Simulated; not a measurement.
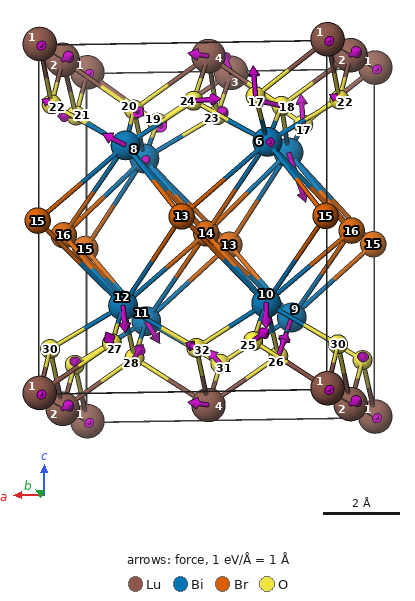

Starting geometry of crystalline LuBi2BrO4 (set up in P1) with the computed forces as purple arrows. The picture is a ball-and-stick view of the cell of the calculation, seen from a free direction.

These are results of an electronic-structure code, DFT PBE, scalar-relativistic, plane waves, PAW, not measurements. (plane-wave cutoff 420 eV; k-point mesh 2 × 2 × 2; occupations gaussian; smearing width 0.02 eV; mesh shifted by (0.5, 0.5, 0.5); no spin polarisation; atoms relaxed in a fixed cell; force threshold 0.03 eV/Å; at most 25 steps)

What follows when this structure is relaxed?

It isn't relaxed: the largest force vector, on a Bi atom, is 1.43 eV/Å. The final displacements follow the starting forces only in part (cosine between the two patterns 0.82). Over 3 accepted moves (4 points after the start) the energy falls by 17.2 meV per atom. Largest force component: 1.4 eV/Å at the start, 0.0016 eV/Å at the end. 1 step only repeated the SCF at the same geometry. A Bi atom moves most: 0.11 Å along [−2 −2 −3]. By element the largest moves are Bi 0.11 Å, O 0.10 Å, Lu 0.09 Å, Br 0.07 Å. The cell stays as it was. Near-neighbour distances that change, for instance: Lu–O 2.247 → 2.367 Å, Lu–O 2.477 → 2.369 Å, Bi–O 2.349 → 2.248 Å, Bi–Br 3.612 → 3.513 Å. Among the angles between lasting bonds that change: Bi–O–Bi 126.4° → 119.6°, O–Bi–O 81.6° → 75.4°, O–Bi–O 124.9° → 119.6°. The space group (tolerance 0.01 Å) goes from P1 (No. 1) to P4/mmm (No. 123). Cost: 80 s on 8 threads of Arm Neoverse V1, on a shared host, peak memory 2.4 GiB.
